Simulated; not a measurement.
System: K₂Se, space group Fm-3m (No. 225).

Structure:
```yaml
crystal:
  lattice:
    - [0.00000, 3.83800, 3.83800]
    - [3.83800, 0.00000, 3.83800]
    - [3.83800, 3.83800, 0.00000]
  atoms:
    - { symbol: K, position: [0.25000, 0.25000, 0.25000] }
    - { symbol: K, position: [0.75000, 0.75000, 0.75000] }
    - { symbol: Se, position: [0.00000, 0.00000, 0.00000] }
```

Calculation: volume and cell lengths of one structure relaxed by several density functionals; plane waves with PAW datasets, Γ-centred k mesh. All runs: no spin polarisation.

- occupations: Gaussian
- smearing width: 0.02 eV

The space group named is that of the starting cell.

Predict the volume by functional. The cases: LDA; PBE+D3(BJ); PBE.

LDA gives 34.57 Å³/atom, PBE+D3(BJ) 36.59 Å³/atom and PBE 38.71 Å³/atom. The gap on the k mesh, in eV, is 2.070 for LDA, 2.218 for PBE+D3(BJ) and 2.094 for PBE.

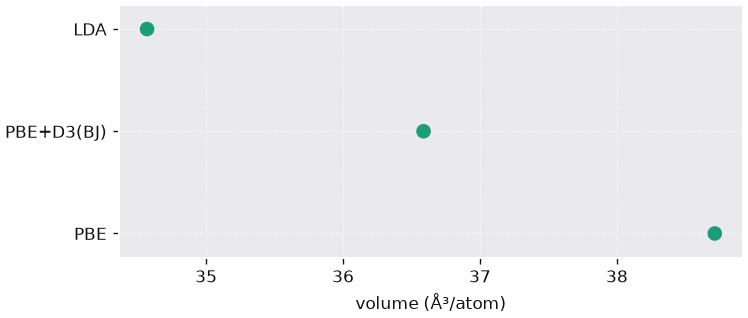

Time and hardware: 3 of the runs behind this (inputs of 3 atoms) needed 3.3 to 10 s of wall time each, on 1 to 4 threads of Intel Xeon Platinum 8259CL (Skylake/Cascade Lake), where recorded. Some hosts were shared, so the times are rough. The program was a development build.
